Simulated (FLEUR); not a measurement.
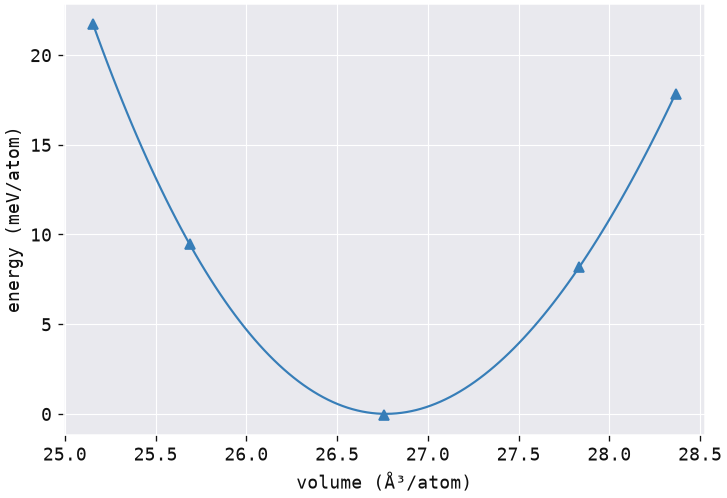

The plot gives the computed energy against volume.

Computed with FLEUR MaX-R8.1 (later development tree): all-electron LAPW DFT, no spin polarisation; energies at scaled volumes of the given cell, shape and fractions fixed, counted from the fit's minimum, third-order Birch-Murnaghan fit. Level: SCAN.

**For which of these solids was it computed?**
A. Ti, Im-3m (No. 229)
B. TiTe₂, P-3m1 (No. 164)
C. AlCu, Pm-3m (No. 221)

B, TiTe₂: energy from −0.08 meV/atom to 21.73 meV/atom, V0 26.77 Å³/atom, B0 65.4 GPa. The others give: Ti, energy from 0.01 meV/atom to 53.23 meV/atom, V0 16.99 Å³/atom, B0 110 GPa; AlCu, energy from 0.20 meV/atom to 64.88 meV/atom, V0 12.73 Å³/atom, B0 140 GPa.

For TiTe₂, limits of the calculation: shape and atomic fractions are frozen while scaling, which makes layered, chain and framework solids too stiff.
